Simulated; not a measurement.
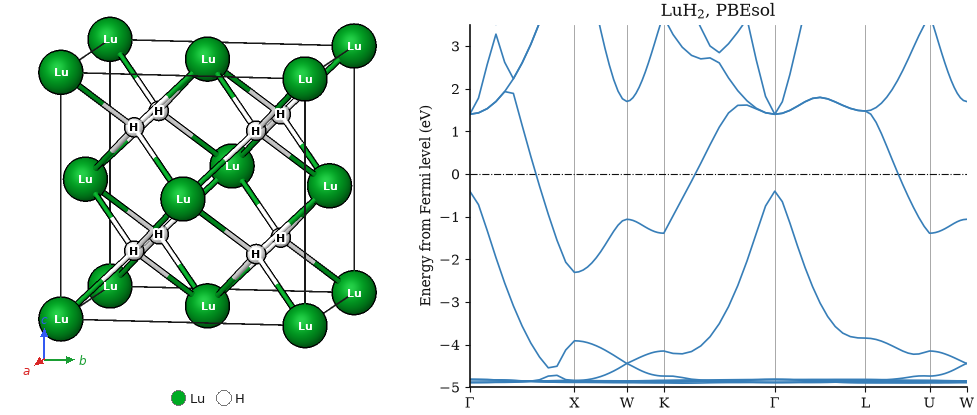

Describe the figure.

Band structure of fluorite-type LuH$_{2}$, space group Fm-3m, 3 atoms in the primitive cell (cubic a = 5.033 Å), beside the structure. Level of theory: PBEsol, all-electron LAPW, no spin polarisation, no spin-orbit coupling, 9×9×9 k mesh, Fermi-Dirac smearing of 0.05 eV. Energies are counted from the Fermi level. The path runs straight from each named point to the next.

A metal: 1 band crosses the Fermi level along this path. Bands cross the Fermi level on Γ–X, K–Γ and L–U, and not on X–W, W–K, Γ–L and U–W.

Spin-orbit coupling is left out, which matters for Lu. Semilocal functionals put the filled 4f levels of Lu too high. The cell is at −4 GPa in this functional. Bands are joined in order of energy, so crossings between the computed points show as kinks or gaps.

The PBEsol band structure behind this (3 atoms in its input) took 7 s on 2 threads of Arm Neoverse V1, with a peak memory of 0.28 GiB. The host was shared with other jobs. The program was a development build.
